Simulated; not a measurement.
## PtSe2: a changed input and its effect

System: PtSe2 (3 atoms in the cell).
Method of the first run: DFT PBE+D3(BJ), scalar-relativistic, plane waves, PAW, no spin polarisation.

The structure derives from an entry of the Crystallography Open Database. Text and figures count atoms from 1; the logs count them from 0 in places.

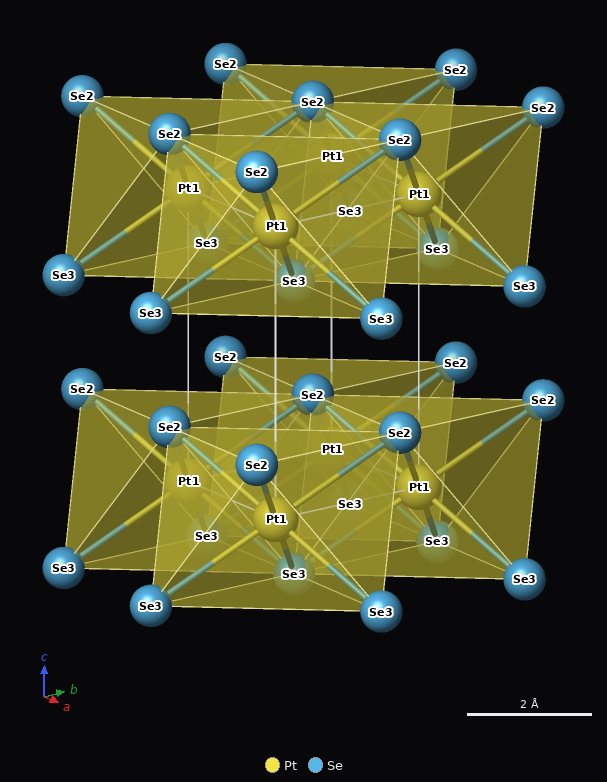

**Figure 1.** The input geometry (polyhedral view of the cell of the calculation, seen slightly off an axis; polyhedra are completed across the faces of the cell; atoms are numbered from 1 in the order of the input).

## Input, the first run
```yaml
crystal:
  lattice:
    - [3.7717024396, 0.0, 0.0]
    - [-1.8858512198, 3.2663901282, 0.0]
    - [0.0, 0.0, 4.8218263533]
  atoms:
    - { symbol: Pt, position: [0.0, 0.0, 0.0] }
    - { symbol: Se, position: [0.3333333333, 0.6666666667, 0.2655437472] }
    - { symbol: Se, position: [0.6666666667, 0.3333333333, 0.7344562528] }
basis:
  ecutwfc: 420
kpoints:
  mp_grid: { grid: [12, 12, 8] }
hamiltonian:
  xc: pbe
  dispersion: d3bj
scf:
  occupations: { method: gaussian, width: 0.15 }
output:
  forces: true
  stress: true
  eigenvalues: true
```

Launched with:
```bash
dft run input.yaml --threads 1 --pin off --max-ram 2560MiB --backend cpu --events-out ev --progress --plain --runs-dir out
```

Hardware: 1 thread of AMD EPYC (Zen 3), 32 GiB of memory available, shared host.

## Output, shortened to warnings, some set-up lines, iterations and results (the first run)
```
Basis set: ecut = 420 eV, 1169 PW (Γ), exchange–correlation on 54×54×72 points (8 copies of the dense FFT grid, shifted against one another)
Symmetry: 12 space group operations
k-points: 131 of 1152
Initial density: superposition of atomic densities (neutral atoms: chi_scale 0, normalization atom), corrected by the library's trained network
[...]
SCF iter   1: F=—  HF=-23463.735640 eV  |F-HF|=—  |Δ(HF+E_count)|=         —  Δρ=3.03e-3  dr2=4.77e-3  ethr=1.77e-3  ⟨swp⟩=5.1  Hψ=14806  notcnv=0
SCF iter   2: F=—  HF=-23463.737441 eV  |F-HF|=—  |Δ(HF+E_count)|=   1.80e-3  Δρ=1.51e-3  dr2=1.97e-3  ethr=9.54e-6  ⟨swp⟩=2.0  Hψ=6419  notcnv=0
SCF iter   3: F=—  HF=-23463.737091 eV  |F-HF|=—  |Δ(HF+E_count)|=   3.50e-4  Δρ=2.61e-4  dr2=3.41e-5  ethr=3.94e-6  ⟨swp⟩=2.0  Hψ=4907  notcnv=0
SCF iter   4: F=—  HF=-23463.737078 eV  |F-HF|=—  |Δ(HF+E_count)|=   1.34e-5  Δρ=3.55e-5  dr2=6.68e-7  ethr=6.81e-8  ⟨swp⟩=2.0  Hψ=7001  notcnv=0
SCF iter   5: F=—  HF=-23463.737078 eV  |F-HF|=—  |Δ(HF+E_count)|=   4.47e-7  Δρ=1.23e-5  dr2=2.06e-7  ethr=1.34e-9  ⟨swp⟩=2.9  Hψ=7311  notcnv=0
SCF iter   6: F=-23463.737078 eV  HF=-23463.737078 eV  |F-HF|=4.21e-9  |Δ(HF+E_count)|=   3.70e-8  Δρ=2.57e-6  dr2=1.66e-9  ethr=2.00e-10  ⟨swp⟩=6.1  Hψ=16080  notcnv=0
SCF 1 converged in 6 iterations: F = -23463.737078 eV  dr2 = 1.66e-9
SCF converged after 6 iterations
Free energy (F): -23463.737078 eV
Harris-Foulkes:  -23463.737078 eV  (|F-HF|=4.21e-9)
Internal energy: -23463.728696 eV  (E = F + TS)
E sigma→0 (E₀):  -23463.732887 eV
Entropy (-TS):   -0.008382 eV (-2.794 meV/atom)
Fermi energy:    13.647716 eV
--- Per-component energies (eV) ---
  E_band       = -936.571189
  E_kinetic    = 874.617803
  E_local      = -6472.398023  (includes V_loc(G=0)·N_el)
  E_nonlocal   = -989.911629
  E_hartree    = 3002.529299
  E_xc         = -470.717955
  E_vxc        = -500.004147  (∫ρ·V_xc dr)
  E_paw        = -13278.239153  (= ΣΔE_a)
  E_vpaw       = 146.067564  (= ΣTr[D̂ρ^β])
  E_aug_tail   = -0.001005  (compensation charges beyond the density's cutoff)
  E_ewald      = -6128.137498
  E_disp       = -1.470534  (pairwise vdW)
  E_smearing   = -0.008382  (= −TS)
  E_closure    = -0.000000  (closes the sum)
  Σ components = -23463.737078   (vs F -23463.737078, Δ=0.00e0)
--- Forces (eV/Å), atoms counted from 1 ---
  atom   1  Pt     0.00000000     0.00000000     0.00000000
  atom   2  Se    -0.00000000    -0.00000000    -0.00275389
  atom   3  Se     0.00000000     0.00000000     0.00275389
  max |Σ_I F_I| component: 1.16e-18 eV/Å
--- Stress (GPa, compression-positive) ---
       -0.008286       0.000000       0.000000
        0.000000      -0.008286       0.000000
        0.000000       0.000000      -0.015531
  P = ⅓ Tr σ = -0.0107 GPa (-0.107 kbar)
```

The input of the second run differs as follows (lines with − go, lines with + come):
```diff
+  max_iter: 60
+magnetization:
+  spin_polarized: true
+  initial_magnetization: 15
```

What does this change do to the results?

The energy is the same within 0.01 meV per atom. With spin allowed, the absolute moment of the cell comes to 0.00 μB. The SCF takes 12 iterations against 6. On the same kind of shared host the second run took about 4.6 times as long. The two runs start from different initial densities, which also moves the count.

## Output, shortened to warnings, some set-up lines, iterations and results (the second run)
```
Warning: where an SCF of this run starts from atoms to list the orders of its open shells, Pt (site 0, from 0) starts with 1.00 μB on its 5d shell and 1.00 μB on its 6s shell, in the place of the 5.00 μB that the deck gives it: its open shells can hold no more by Hund's first rule. To start from spheres of the given moment, type scf.initial_density.shell_occupations: []
Warning: where an SCF of this run starts from atoms to list the orders of its open shells, Se (sites 1, 2, from 0) starts with 2.00 μB on its 4p shell, in the place of the 5.00 μB that the deck gives it: its open shells can hold no more by Hund's first rule. To start from spheres of the given moment, type scf.initial_density.shell_occupations: []
WARN: the starting moments were not kept: the SCF closed with an absolute magnetisation of 7.2e-6 μB, where they sum to 15 μB in size (3 sites). That is at most 0.1 of that sum. Measured as dr2_m measures the in/out step, that magnetisation stands 3.3e-12 eV from none, at or under the dr2_threshold of 1.0e-7 eV: it is no larger than a step whose dr2_m would equal this threshold. The system may …
Basis set: ecut = 420 eV, 1169 PW (Γ), exchange–correlation on 54×54×72 points (8 copies of the dense FFT grid, shifted against one another)
Symmetry: 12 space group operations
k-points: 131 of 1152
Initial density: superposition of atomic densities (chi_scale 0.1, normalization cell)
[...]
SCF iter   1: F=—  HF=-23396.199366 eV  |F-HF|=—  |Δ(HF+E_count)|=         —  Δρ=1.53e-1 (↑8.05e-2 ↓1.53e-1)  dr2=1.78e1  dr2_m=6.17e0  M=15.000 μB ∫|m|=15.141 μB  β_m=0.30  …
SCF iter   2: F=—  HF=-23461.757573 eV  |F-HF|=—  |Δ(HF+E_count)|=         —  Δρ=9.32e-2 (↑9.12e-2 ↓9.32e-2)  dr2=3.67e-1  dr2_m=4.39e0  M=0.432 μB ∫|m|=0.569 μB  β_m=0.30  …
SCF iter   3: F=—  HF=-23462.613024 eV  |F-HF|=—  |Δ(HF+E_count)|=   8.55e-1  Δρ=6.68e-2 (↑6.46e-2 ↓6.68e-2)  dr2=2.44e-1  dr2_m=2.21e0  M=0.295 μB ∫|m|=0.405 μB  β_m=0.65  …
SCF iter   4: F=—  HF=-23463.723377 eV  |F-HF|=—  |Δ(HF+E_count)|=    1.11e0  Δρ=3.90e-3 (↑3.90e-3 ↓2.83e-3)  dr2=2.00e-2  dr2_m=2.31e-3  M=0.008 μB ∫|m|=0.034 μB  β_m=0.82  …
SCF iter   5: F=—  HF=-23463.734069 eV  |F-HF|=—  |Δ(HF+E_count)|=   1.07e-2  Δρ=1.57e-3 (↑1.53e-3 ↓1.57e-3)  dr2=6.66e-3  dr2_m=7.79e-5  M=0.003 μB ∫|m|=0.008 μB  β_m=0.91  …
SCF iter   6: F=—  HF=-23463.736805 eV  |F-HF|=—  |Δ(HF+E_count)|=   2.74e-3  Δρ=5.42e-4 (↑4.56e-4 ↓5.42e-4)  dr2=7.92e-4  dr2_m=2.72e-6  M=-0.000 μB ∫|m|=0.002 μB  β_m=0.95  …
SCF iter   7: F=—  HF=-23463.736945 eV  |F-HF|=—  |Δ(HF+E_count)|=   1.40e-4  Δρ=2.57e-4 (↑2.28e-4 ↓2.57e-4)  dr2=1.83e-4  dr2_m=1.42e-6  M=-0.000 μB ∫|m|=0.001 μB  β_m=0.93  …
SCF iter   8: F=—  HF=-23463.737060 eV  |F-HF|=—  |Δ(HF+E_count)|=   1.15e-4  Δρ=1.47e-4 (↑1.47e-4 ↓1.46e-4)  dr2=8.16e-5  dr2_m=4.35e-7  M=-0.000 μB ∫|m|=0.001 μB  β_m=0.95  …
SCF iter   9: F=—  HF=-23463.737076 eV  |F-HF|=—  |Δ(HF+E_count)|=   1.58e-5  Δρ=6.17e-5 (↑6.17e-5 ↓5.86e-5)  dr2=2.09e-5  dr2_m=6.44e-8  M=-0.000 μB ∫|m|=0.000 μB  β_m=0.98  …
SCF iter  10: F=—  HF=-23463.737078 eV  |F-HF|=—  |Δ(HF+E_count)|=   1.69e-6  Δρ=1.47e-5 (↑1.43e-5 ↓1.47e-5)  dr2=9.19e-7  dr2_m=2.83e-9  M=-0.000 μB ∫|m|=0.000 μB  β_m=0.99  …
SCF iter  11: F=—  HF=-23463.737078 eV  |F-HF|=—  |Δ(HF+E_count)|=   4.76e-7  Δρ=5.64e-6 (↑5.64e-6 ↓5.58e-6)  dr2=1.62e-7  dr2_m=3.49e-11  M=0.000 μB ∫|m|=0.000 μB  β_m=0.99  …
SCF iter  12: F=-23463.737078 eV  HF=-23463.737078 eV  |F-HF|=5.03e-8  |Δ(HF+E_count)|=   6.15e-8  Δρ=4.28e-6 (↑4.28e-6 ↓4.26e-6)  dr2=7.19e-8  dr2_m=3.79e-11  M=0.000 μB …
SCF 1 converged in 12 iterations: F = -23463.737078 eV  dr2 = 7.19e-8
WARN: the starting moments were not kept: the SCF closed with an absolute magnetisation of 7.2e-6 μB, where they sum to 15 μB in size (3 sites). That is at most 0.1 of that sum. Measured as dr2_m measures the in/out step, that magnetisation stands 3.3e-12 eV from none, at or under the dr2_threshold …
SCF converged after 12 iterations
Magnetization: 0.0000 μB (25.0000 up, 25.0000 down)
Absolute magnetization: 0.0000 μB (∫|ρ↑−ρ↓|, with the PAW one-centre terms)
Spin contamination: 0.0000 ħ² per cell (⟨S²⟩ above its minimum at these occupations)
Per-site moments (μB) at R_I (Å): [(-4.77908648538693e-7, 1.0420302114923246), (-1.078448189047787e-6, 1.0420302114923248), (-1.0784481889625697e-6, 1.0420302114923246)]
Free energy (F): -23463.737078 eV
Harris-Foulkes:  -23463.737078 eV  (|F-HF|=5.03e-8)
Internal energy: -23463.728695 eV  (E = F + TS)
E sigma→0 (E₀):  -23463.732887 eV
Entropy (-TS):   -0.008383 eV (-2.794 meV/atom)
Fermi energy:    13.647674 eV
--- Per-component energies (eV) ---
  E_band       = -936.573461
  E_kinetic    = 874.619581
  E_local      = -6472.407969  (includes V_loc(G=0)·N_el)
  E_nonlocal   = -989.908699
  E_hartree    = 3002.536436
  E_xc         = -470.717909
  E_vxc        = -500.004091  (∫ρ·V_xc dr)
  E_paw        = -13278.241099  (= ΣΔE_a)
[...]
```

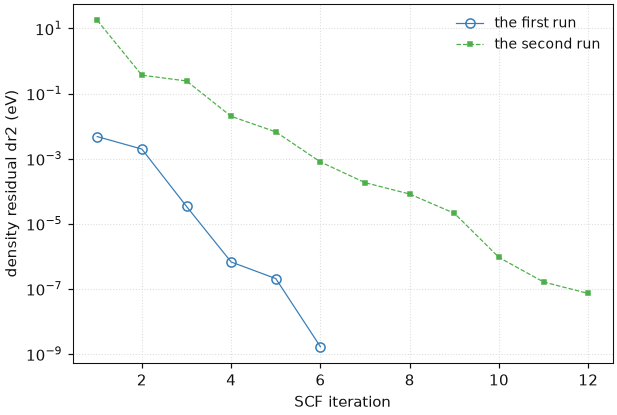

**Figure 2.** Convergence of the two runs: density residual dr2 against the SCF iteration. The first run takes 6 iterations in all, and the second run takes 12.

## The two runs side by side

```tsv
quantity	the first run	the second run
outcome	converged	converged
free energy per atom (eV)	−7821.2457	−7821.2457
energy per atom, smearing taken to zero (eV)	−7821.2443	−7821.2443
gap on the mesh (eV)	0.00	0.00
pressure (GPa)	−0.01	−0.01
largest force (eV/Å)	0.003	0.003
SCF iterations	6	12
irreducible k-points	131	131
plane waves at Γ	1169	1169
net moment of the cell (μB)	–	0.00
absolute moment of the cell (μB)	–	0.00
wall time (shared host)	7.1 s	33 s
```

For the first run: Spin–orbit coupling is left out, which matters for Pt. For the second run: A setting was made wrong on purpose: a spin that needn't suit the system (`magnetization`). It hardly changed the energy here: the run converged to that of the sound run within 1 meV per atom. Warnings: starting moments were lost or changed.
